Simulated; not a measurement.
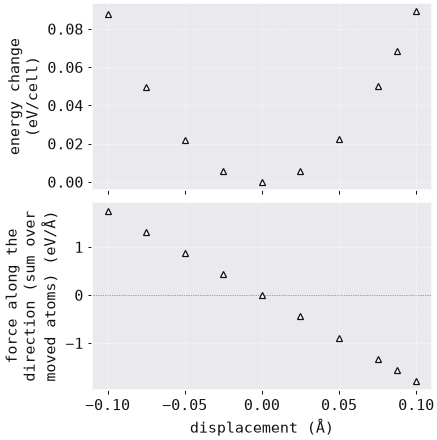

Figure. Energy change and force along the direction (sum over moved atoms) against displacement for Te₂Mo, space group P-6m2 (No. 187).

The energy rises on both sides of the starting structure, which is therefore the lowest of these points. The energy change is 0.0878 eV/cell at displacement −0.1000 Å and 0.0892 eV/cell at 0.1000 Å; the lowest computed point is at displacement 0.0000 Å (0.0000 eV/cell), in a single well. The force along the direction (sum over moved atoms) falls from 1.75 eV/Å at displacement −0.1000 Å to −1.80 eV/Å at 0.1000 Å, and changes sign near 0.000 Å. The harmonic force constant k (E = k x²/2 near the start) is 17.7 eV/Å².

Calculation: all atoms of one element of a crystal moved along a line, all else fixed, by plane-wave density functional theory with PAW datasets, free energies less that of the undisturbed cell; scalar-relativistic. Level: r2SCAN, no spin polarisation.

- wave cutoff: 500 eV
- k mesh: 12×12×2
- occupations: Gaussian
- smearing width: 0.05 eV
- k shift: (0, 0, 0) (mesh steps)
- start: as given
- moved element: Te
- direction: (0, −0.7541, 0.6567) (Cartesian unit vector)

Starting cell:
```
CELL_PARAMETERS angstrom
3.56023 0.00000 0.00000
-1.78012 3.08325 0.00000
0.00000 0.00000 17.52406
ATOMIC_POSITIONS crystal
Te 0.33333 0.66667 0.89786
Te 0.33333 0.66667 0.10214
Mo 0.00000 0.00000 0.00000
```

Note: reference crystal is not relaxed.

Timing: 10 of the runs behind this (r2SCAN single point; inputs of 3 atoms) took 19 to 70 s of wall time each (median 62 s), on one thread of Intel Xeon 6975P-C (Granite Rapids) or Intel Xeon at 2.7 GHz. Launch command: `dft run input.yaml --threads 1 --pin off --max-ram 2560MiB --backend cpu --events-out ev --progress --plain --runs-dir out`. The hosts were shared, and the program was a development build.
